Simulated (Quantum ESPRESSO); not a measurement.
# SnTe: 7 runs along one coordinate

System: SnTe (Fm-3m, 2 atoms in the cell).
Method: Kohn-Sham DFT of a periodic cell, rPW86PBE with rVV10, PseudoDojo 0.4.1 SR PBE standard, no spin polarisation (Quantum ESPRESSO 7.5).

The 7 runs differ only in the geometry, by an even scaling of the cell at fixed fractional positions. The structure derives from an entry of the Crystallography Open Database.

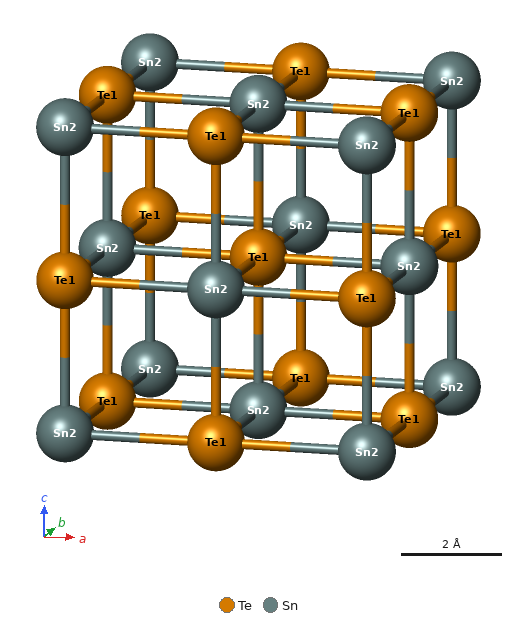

Figure 1. The structure of run 4 (ball-and-stick view of the cell 4 times as large as that of the calculation, set on its symmetry axes, seen slightly off an axis; atoms are numbered from 1 in the order of the input).

## Input of run 4
```
&CONTROL
  calculation = 'scf'
  prefix = 'pwscf'
  outdir = './tmp'
  pseudo_dir = './pseudo'
  tprnfor = .true.
  tstress = .true.
  disk_io = 'nowf'
/
&SYSTEM
  ibrav = 0
  nat = 2
  ntyp = 2
  ecutwfc = 80
  nbnd = 22
  input_dft = 'rvv10'
  occupations = 'smearing'
  smearing = 'fd'
  degauss = 0.00367493
/
&ELECTRONS
  conv_thr = 4d-10
  electron_maxstep = 120
  mixing_beta = 0.5
/
ATOMIC_SPECIES
Te   127.6000 Te.upf
Sn   118.7100 Sn.upf
CELL_PARAMETERS angstrom
   0.0000000000    3.1508500000    3.1508500000
   3.1508500000    0.0000000000    3.1508500000
   3.1508500000    3.1508500000    0.0000000000
ATOMIC_POSITIONS crystal
Te     0.5000000000    0.5000000000    0.5000000000
Sn     0.0000000000    0.0000000000    0.0000000000
K_POINTS automatic
7 7 7 0 0 0
```

Command:
```bash
OMP_NUM_THREADS=1 pw.x -in pw.in > pw.out
```

Lattice vectors (Å) and fractional positions of run 4:
```
   0.000000    3.150850    3.150850
   3.150850    0.000000    3.150850
   3.150850    3.150850    0.000000
Te  0.500000  0.500000  0.500000
Sn  0.000000  0.000000  0.000000
```

Run 2 differs from it as follows:
```diff
-   0.0000000000    3.1508500000    3.1508500000
-   3.1508500000    0.0000000000    3.1508500000
-   3.1508500000    3.1508500000    0.0000000000
+   0.0000000000    3.1082657258    3.1082657258
+   3.1082657258    0.0000000000    3.1082657258
+   3.1082657258    3.1082657258    0.0000000000
```

## Results, with one run withheld

| run | volume per atom (Å³) | free energy per atom, from the lowest run given (meV) | pressure (GPa) | gap on the mesh (eV) |
| --- | --- | --- | --- | --- |
| 1 | 29.404 | 92.48 | 7.60 | 0.61 |
| 2 | 30.030 | ? | ? | ? |
| 3 | 30.656 | 43.46 | 4.86 | 0.67 |
| 4 | 31.281 | 26.46 | 3.69 | 0.67 |
| 5 | 31.907 | 13.79 | 2.63 | 0.67 |
| 6 | 32.532 | 5.11 | 1.67 | 0.67 |
| 7 | 33.158 | 0.00 | 0.79 | 0.67 |

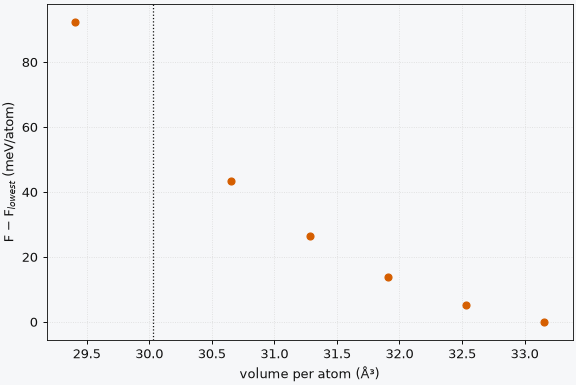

Figure 2. Free energy per atom of the runs given; the dotted line marks run 2.

What should run 2 give?

A cubic polynomial in V^(−2/3) (the Birch–Murnaghan form), fitted to the 6 runs given, misses them by under 0.01 meV per atom. With x = V^(−2/3) − 0.10037 Å⁻², it reads F = 22.668 + 10231 x + 1.0716e+06 x² + 9.2906e+05 x³ (meV per atom). At run 2 it gives 65.31 meV per atom, and the run itself gives 65.31. The slope of the fit gives a pressure −dF/dV of 6.25 GPa there, and the run prints 6.16 GPa. The two needn't agree exactly: the fit is approximate, and the printed stress is taken on a finite basis. The fit has no minimum inside this range. The gap on the mesh lies between 0.61 eV (run 1) and 0.67 eV (run 7); run 2 has 0.66 eV. These are gaps of this functional on this mesh, which can miss the band edges; they aren't the measured gap.

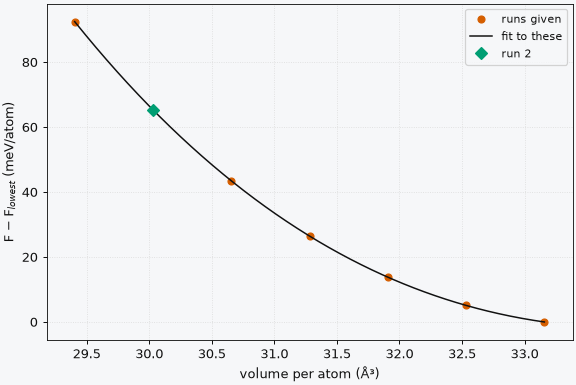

Figure 3. The fit and the withheld run.

## Some lines of the output (run 2)
```
[...]
     unit-cell volume          =     405.3041 (a.u.)^3
     number of k points=    20  Fermi-Dirac smearing, width (Ry)=  0.0037
     total energy              =    -367.79075163 Ry
     total energy              =    -367.79422093 Ry
     total energy              =    -367.79442134 Ry
     total energy              =    -367.79443395 Ry
     total energy              =    -367.79443577 Ry
     total energy              =    -367.79443591 Ry
     total energy              =    -367.79443592 Ry
     the Fermi energy is    10.7488 ev
!    total energy              =    -367.79443592 Ry
     The total energy is F=E-TS. E is the sum of the following terms:
     Computing stress (Cartesian axis) and pressure
          total   stress  (Ry/bohr**3)                   (kbar)     P=       61.60
```

Notes: The record of the run, not the program, notes: potentials made for another functional. Points of doubt noted for this run: potentials made for another functional.

Timing: 7 timed runs behind this (inputs of 2 atoms) needed 39 to 48 s of wall time each (median 40 s), on one thread of Arm Neoverse V1. The hosts were shared, so the times are rough.
